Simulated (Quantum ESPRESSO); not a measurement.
## Electronic-structure run, with input and output: HfO₂ (part 3 of 3)

The same run, continued: HfO₂ (P2₁/c, 12 atoms in the cell); Kohn-Sham DFT of a periodic cell, PBE, PseudoDojo 0.5 SR PBE standard, no spin polarisation (Quantum ESPRESSO 7.5); cutoff 1142.88 eV, 5×5×5 k-mesh, fermi-dirac of 0.05 eV. The structure derives from an entry of the Crystallography Open Database.

Geometry of the input (Å; fractional positions):
```
5.1180  0.0000  0.0000
0.0000  5.1857  0.0000
-0.8587  0.0000  5.2139
Hf 0.2755  0.4603  0.7080
Hf 0.7245  0.9603  0.7920
Hf 0.7245  0.5397  0.2920
Hf 0.2755  0.0397  0.2080
O  0.0742  0.1684  0.8467
O  0.9258  0.6684  0.6533
O  0.9258  0.8316  0.1533
O  0.0742  0.3316  0.3467
O  0.4487  0.7419  0.9801
O  0.5513  0.2419  0.5199
O  0.5513  0.2581  0.0199
O  0.4487  0.7581  0.4801
```

### The program's output, continued
```
          k = 0.2000 0.3948-0.1634 ( 12149 PWs)   bands (ev):

   -49.7056 -49.7008 -49.6904 -49.6900 -18.7190 -18.6845 -18.6289 -18.5634
   -18.5050 -18.4531 -18.3783 -18.3594 -18.3335 -18.3117 -18.2600 -18.2334
    -6.6477  -6.2499  -5.8165  -5.7695  -5.4471  -5.3760  -5.1511  -5.1322
     5.7350   6.0142   6.3105   6.4318   6.5192   6.7229   6.8928   7.0935
     7.3301   7.6396   7.9760   8.2214   8.4473   8.6917   8.7318   9.0819
     9.2835   9.3366   9.5991   9.6819   9.7250   9.8238  10.1115  10.1964
    15.6048  15.7002  16.1903  16.2668  16.3584  16.7819  16.9159  17.0647
    17.4971  17.7457  17.9603  18.1731  18.7561  18.7748

          k = 0.4000 0.0000 0.0659 ( 12161 PWs)   bands (ev):

   -49.7061 -49.6973 -49.6951 -49.6884 -18.7105 -18.6186 -18.6085 -18.5569
   -18.4820 -18.4352 -18.4189 -18.3926 -18.3235 -18.3200 -18.2861 -18.2852
    -6.8044  -5.8268  -5.8171  -5.8116  -5.7068  -5.2258  -5.2100  -5.1207
     5.1868   5.7008   6.2391   6.2819   6.3310   6.4155   7.1587   7.2129
     7.4544   7.7965   7.9726   8.4388   8.4552   8.5591   8.9940   9.2348
     9.3227   9.3896   9.4259   9.8522  10.0132  10.1347  10.1920  10.6137
    14.9079  15.8771  15.9431  16.0186  16.5586  16.7251  16.7513  17.2121
    17.9013  17.9280  18.1236  18.2073  18.7196  18.8825

          k = 0.4000 0.0000 0.2622 ( 12151 PWs)   bands (ev):

   -49.7032 -49.6982 -49.6969 -49.6885 -18.6796 -18.6043 -18.5862 -18.5712
   -18.5127 -18.4555 -18.4488 -18.3724 -18.3185 -18.3140 -18.2926 -18.2879
    -6.6355  -5.8975  -5.7903  -5.7512  -5.7512  -5.3575  -5.2286  -5.1460
     5.4807   5.7198   6.2981   6.3790   6.4592   6.4861   7.2057   7.2657
     7.5399   7.6485   7.6658   8.2709   8.3323   8.7856   8.9880   9.1493
     9.2227   9.3856   9.5059   9.6464   9.8391   9.8709  10.2350  10.6372
    14.9172  15.6391  16.0656  16.0896  16.5508  16.6132  17.0601  17.0858
    17.8846  17.9298  18.0752  18.3405  18.9008  19.0507

          k = 0.4000 0.0000 0.4585 ( 12147 PWs)   bands (ev):

   -49.7006 -49.7000 -49.6965 -49.6897 -18.6660 -18.6079 -18.5967 -18.5932
   -18.5106 -18.4966 -18.4526 -18.3811 -18.3119 -18.3101 -18.2601 -18.2575
    -6.3511  -6.1746  -5.8034  -5.7140  -5.6277  -5.4124  -5.2643  -5.2565
     5.8597   6.1567   6.1694   6.4935   6.5261   6.6531   7.0213   7.2233
     7.2599   7.4427   7.8830   8.2644   8.4479   8.7663   8.9161   8.9402
     9.1919   9.2335   9.3719   9.6258   9.6668   9.9280  10.1155  10.3930
    15.0613  15.3394  16.1409  16.3100  16.3984  16.6567  16.9119  17.2660
    17.5956  17.7360  18.4282  18.5992  18.8092  19.3992

          k = 0.4000 0.0000-0.3268 ( 12157 PWs)   bands (ev):

   -49.7045 -49.6978 -49.6926 -49.6920 -18.6741 -18.6718 -18.6076 -18.5770
   -18.5157 -18.4524 -18.4213 -18.4104 -18.3169 -18.3138 -18.2541 -18.2241
    -6.5333  -6.0850  -5.8102  -5.7116  -5.4900  -5.4312  -5.2937  -5.2434
     5.9032   6.0371   6.0408   6.5010   6.5824   6.7798   6.8474   6.9046
     7.4470   7.5520   8.0636   8.4461   8.4882   8.5265   8.8453   9.0349
     9.3079   9.3856   9.4709   9.5489   9.5705   9.9100  10.0766  10.3285
    15.1692  15.3206  16.1751  16.2510  16.5469  16.5570  16.9177  17.0978
    17.2657  17.9730  18.5332  18.6298  19.0041  19.0636

          k = 0.4000 0.0000-0.1304 ( 12186 PWs)   bands (ev):

   -49.7066 -49.6958 -49.6949 -49.6896 -18.7111 -18.6480 -18.6102 -18.5854
   -18.4740 -18.4529 -18.4197 -18.3817 -18.3206 -18.3041 -18.2888 -18.2389
    -6.7723  -5.9217  -5.8100  -5.7587  -5.6241  -5.2743  -5.2375  -5.1498
     5.4245   5.7516   6.1949   6.2966   6.3196   6.4992   6.9543   7.3825
     7.4335   7.7531   8.3056   8.3270   8.4274   8.5483   8.9218   9.2159
     9.2981   9.3657   9.4894   9.8109   9.8170   9.9041  10.0376  10.6222
    15.0452  15.6441  16.0096  16.1979  16.4850  16.7636  16.7710  16.8860
    17.7404  18.0567  18.2584  18.3484  18.8097  18.8803

          k = 0.4000 0.1974 0.0659 ( 12157 PWs)   bands (ev):

   -49.7051 -49.6980 -49.6944 -49.6892 -18.7014 -18.6286 -18.5972 -18.5723
   -18.4962 -18.4718 -18.3862 -18.3738 -18.3400 -18.3095 -18.2954 -18.2673
    -6.7182  -5.8821  -5.8006  -5.7850  -5.7147  -5.2921  -5.2168  -5.1443
     5.3807   5.8104   6.2076   6.4065   6.4480   6.6605   6.9754   7.2790
     7.3891   7.6863   8.1167   8.2439   8.4866   8.6070   8.8223   9.0311
     9.1420   9.5202   9.5638   9.7222   9.9127  10.0711  10.0894  10.4478
    15.0940  15.6062  16.0434  16.1637  16.5502  16.7920  16.9365  17.1077
    17.4892  17.7256  18.2502  18.6334  18.7177  18.8719

          k = 0.4000 0.1974 0.2622 ( 12147 PWs)   bands (ev):

   -49.7025 -49.6986 -49.6963 -49.6895 -18.6858 -18.6416 -18.6109 -18.5437
   -18.5077 -18.4912 -18.3921 -18.3590 -18.3322 -18.3101 -18.2939 -18.2739
    -6.5738  -5.9493  -5.9316  -5.8174  -5.5754  -5.3228  -5.2462  -5.1588
     5.6016   5.8891   6.3245   6.4438   6.4937   6.7324   7.0665   7.2243
     7.3963   7.5725   7.9490   8.0542   8.6661   8.6887   8.8797   9.0145
     9.1402   9.2950   9.5068   9.5579   9.7041   9.8997  10.1314  10.4787
    15.0268  15.7266  15.7793  16.3486  16.5060  16.6647  17.0347  17.0829
    17.6188  17.8172  18.0800  18.5795  18.7765  19.1022

          k = 0.4000 0.1974 0.4585 ( 12131 PWs)   bands (ev):

   -49.7006 -49.6991 -49.6966 -49.6905 -18.6965 -18.6506 -18.6448 -18.6242
   -18.4630 -18.4494 -18.4111 -18.3553 -18.3164 -18.3051 -18.2666 -18.2555
    -6.3585  -6.2340  -5.9948  -5.8320  -5.3990  -5.3312  -5.2776  -5.1724
     5.9604   6.1640   6.2600   6.4904   6.5786   6.7422   6.9254   7.2393
     7.4098   7.6220   7.9274   8.1489   8.4802   8.5730   8.8137   8.9365
     9.0967   9.1991   9.3464   9.4856   9.6233   9.9466  10.1154  10.2670
    15.0803  15.3897  16.0103  16.2907  16.5017  16.5231  17.0266  17.2696
    17.4361  17.6815  18.1870  18.4878  18.8470  19.1403

          k = 0.4000 0.1974-0.3268 ( 12145 PWs)   bands (ev):

   -49.7036 -49.6980 -49.6931 -49.6920 -18.7100 -18.6794 -18.6707 -18.6007
   -18.4814 -18.4110 -18.3962 -18.3708 -18.3236 -18.3045 -18.2561 -18.2290
    -6.5427  -6.1336  -5.9693  -5.8232  -5.4202  -5.3141  -5.2244  -5.1661
     5.9219   6.0859   6.2347   6.5142   6.5406   6.7831   6.8953   7.0426
     7.4360   7.8208   7.9853   8.1842   8.4803   8.5332   8.7579   9.0861
     9.1650   9.2610   9.3247   9.4551   9.7452   9.8619  10.0588  10.2373
    15.2079  15.3370  16.0650  16.2507  16.4129  16.5557  17.0560  17.1304
    17.3711  17.6338  18.2483  18.4819  18.8750  19.0087

          k = 0.4000 0.1974-0.1304 ( 12141 PWs)   bands (ev):

   -49.7056 -49.6972 -49.6939 -49.6901 -18.7205 -18.6575 -18.6443 -18.5612
   -18.5157 -18.4346 -18.3827 -18.3662 -18.3341 -18.2900 -18.2848 -18.2428
    -6.7169  -5.9688  -5.8830  -5.7853  -5.5827  -5.3281  -5.1632  -5.1373
     5.6176   5.7782   6.2578   6.3606   6.4631   6.6619   7.0671   7.1432
     7.2996   7.7888   8.2280   8.3237   8.4399   8.7082   8.7673   9.1113
     9.1927   9.3650   9.5121   9.5568   9.7374   9.9135  10.0566  10.4563
    15.1757  15.7269  15.7659  16.2520  16.5817  16.7311  16.8124  16.9885
    17.5829  17.7962  18.0519  18.5415  18.6639  19.0280

          k = 0.4000 0.3948 0.0659 ( 12137 PWs)   bands (ev):

   -49.7026 -49.6999 -49.6931 -49.6912 -18.6767 -18.6507 -18.6005 -18.5705
   -18.5353 -18.4721 -18.3944 -18.3661 -18.3237 -18.3109 -18.2800 -18.2617
    -6.4836  -6.1685  -5.7229  -5.7162  -5.6186  -5.4640  -5.2304  -5.1994
     5.8067   6.1610   6.3248   6.5002   6.6209   6.7087   6.8260   7.1323
     7.4822   7.6248   8.0203   8.0688   8.4516   8.5677   8.8362   9.0271
     9.1511   9.1890   9.4733   9.5743   9.7786   9.9071  10.0419  10.1712
    15.4556  15.5800  16.0112  16.1815  16.6552  16.8660  16.9930  17.0853
    17.2476  17.4046  18.5015  18.6472  18.6860  18.7960

          k = 0.4000 0.3948 0.2622 ( 12155 PWs)   bands (ev):

   -49.7009 -49.6994 -49.6946 -49.6919 -18.6895 -18.6737 -18.6303 -18.6000
   -18.4772 -18.4486 -18.3824 -18.3588 -18.3241 -18.3098 -18.2803 -18.2657
    -6.4058  -6.1736  -5.9612  -5.8885  -5.3957  -5.3407  -5.2354  -5.2025
     5.9208   6.3093   6.3404   6.5590   6.5796   6.7107   6.9365   7.1000
     7.5524   7.6814   7.9148   8.0854   8.3893   8.5771   8.8790   8.9812
     9.1225   9.2146   9.2682   9.4339   9.6803   9.8090   9.9990  10.1737
    15.3284  15.6503  15.9316  16.2026  16.5249  16.7489  16.9133  17.1518
    17.2565  17.5583  18.3049  18.5057  18.8737  19.0422

          k = 0.4000 0.3948 0.4585 ( 12135 PWs)   bands (ev):

   -49.6999 -49.6989 -49.6953 -49.6927 -18.7242 -18.7070 -18.6813 -18.6714
   -18.4084 -18.3891 -18.3648 -18.3308 -18.3165 -18.3089 -18.2683 -18.2580
    -6.3715  -6.3228  -6.1034  -6.0040  -5.2303  -5.2254  -5.2014  -5.1339
     6.1113   6.2417   6.4879   6.5473   6.6122   6.7374   6.9913   7.0960
     7.7638   7.9185   7.9812   8.0941   8.2336   8.4166   8.5099   8.7999
     9.0619   9.1049   9.3351   9.4538   9.6311   9.8136   9.9670  10.1071
    15.2609  15.4479  16.0210  16.2140  16.3112  16.5315  16.9309  17.1131
    17.3512  17.7397  17.8911  18.1899  19.0025  19.0862

          k = 0.4000 0.3948-0.3268 ( 12135 PWs)   bands (ev):

   -49.7016 -49.6992 -49.6933 -49.6926 -18.7384 -18.7255 -18.6935 -18.6662
   -18.4188 -18.3851 -18.3419 -18.3344 -18.3154 -18.3036 -18.2580 -18.2432
    -6.4991  -6.3360  -6.0432  -5.9794  -5.2822  -5.2297  -5.1210  -5.0957
     6.0590   6.2444   6.3380   6.5376   6.6563   6.7838   6.9680   7.2373
     7.5638   7.7913   7.9204   8.1612   8.2875   8.3576   8.6180   8.9514
     9.1383   9.1758   9.4067   9.4481   9.7062   9.7769   9.9504  10.0192
    15.3174  15.3945  16.0307  16.1732  16.3878  16.4865  16.9012  16.9837
    17.5294  17.6943  17.8428  18.0704  18.9158  19.0250

          k = 0.4000 0.3948-0.1304 ( 12137 PWs)   bands (ev):

   -49.7029 -49.6998 -49.6927 -49.6914 -18.7213 -18.6961 -18.6508 -18.6102
   -18.4839 -18.4216 -18.3709 -18.3417 -18.3142 -18.3022 -18.2687 -18.2507
    -6.5416  -6.2577  -5.8784  -5.8385  -5.4346  -5.3504  -5.1563  -5.1356
     5.9308   6.1626   6.3102   6.5062   6.6225   6.6961   6.8598   6.9937
     7.4835   7.8310   8.0012   8.2323   8.3564   8.4439   8.8474   9.0545
     9.1282   9.3829   9.4654   9.5150   9.7401   9.7968   9.9029  10.0725
    15.4159  15.5509  15.9638  16.1980  16.5854  16.6455  16.9472  17.1003
    17.2732  17.5790  18.1288  18.3757  18.7405  18.8736

     the Fermi energy is    13.4011 ev

!    total energy              =    -717.72202681 Ry
     estimated scf accuracy    <          2.0E-09 Ry
     smearing contrib. (-TS)   =      -0.00000000 Ry
     internal energy E=F+TS    =    -717.72202681 Ry

     The total energy is F=E-TS. E is the sum of the following terms:
     one-electron contribution =    -141.48260181 Ry
     hartree contribution      =     125.33285754 Ry
     xc contribution           =    -181.79901617 Ry
     ewald contribution        =    -519.77326638 Ry

     convergence has been achieved in  11 iterations

     Forces acting on atoms (cartesian axes, Ry/au):

     atom    1 type  1   force =     0.00415568   -0.00078354    0.00211695
     atom    2 type  1   force =    -0.00415568   -0.00078354   -0.00211695
     atom    3 type  1   force =    -0.00415568    0.00078354   -0.00211695
     atom    4 type  1   force =     0.00415568    0.00078354    0.00211695
     atom    5 type  2   force =    -0.01538289   -0.00674314   -0.00507874
     atom    6 type  2   force =     0.01538289   -0.00674314    0.00507874
     atom    7 type  2   force =     0.01538289    0.00674314    0.00507874
     atom    8 type  2   force =    -0.01538289    0.00674314   -0.00507874
     atom    9 type  2   force =    -0.00464962    0.00098809   -0.00342547
     atom   10 type  2   force =     0.00464962    0.00098809    0.00342547
     atom   11 type  2   force =     0.00464962   -0.00098809    0.00342547
     atom   12 type  2   force =    -0.00464962   -0.00098809   -0.00342547

     Total force =     0.038189     Total SCF correction =     0.000044

     Computing stress (Cartesian axis) and pressure

          total   stress  (Ry/bohr**3)                   (kbar)     P=       33.60
   0.00022574   0.00000000   0.00002540           33.21        0.00        3.74
   0.00000000   0.00018072   0.00000000            0.00       26.59        0.00
   0.00002540   0.00000000   0.00027871            3.74        0.00       41.00

=------------------------------------------------------------------------------=
   JOB DONE.
=------------------------------------------------------------------------------=
```

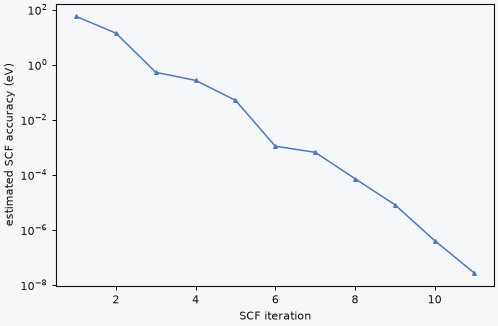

Fig. 1: Convergence of the self-consistent field: estimated SCF accuracy against the iteration. The field takes 11 iterations in all.

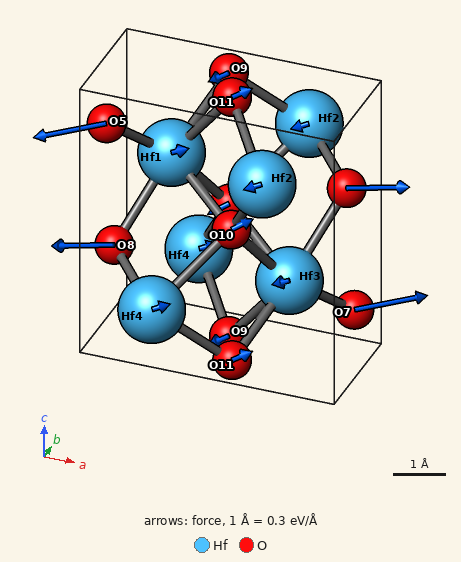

Fig. 2: Forces on the atoms as blue arrows (ball-and-stick view of the cell of the calculation, seen slightly off an axis; atoms are numbered from 1 in the order of the input). The largest act on O5, O6, O7, O8 (0.45 eV/Å); O9, O10, O11, O12 (0.15 eV/Å). The geometry is not a stationary point of this energy.

Timing: the PBE band structure behind this (12 atoms in its input) needed 24 min on one thread of Arm Neoverse V2. The host was shared, so the time is rough.
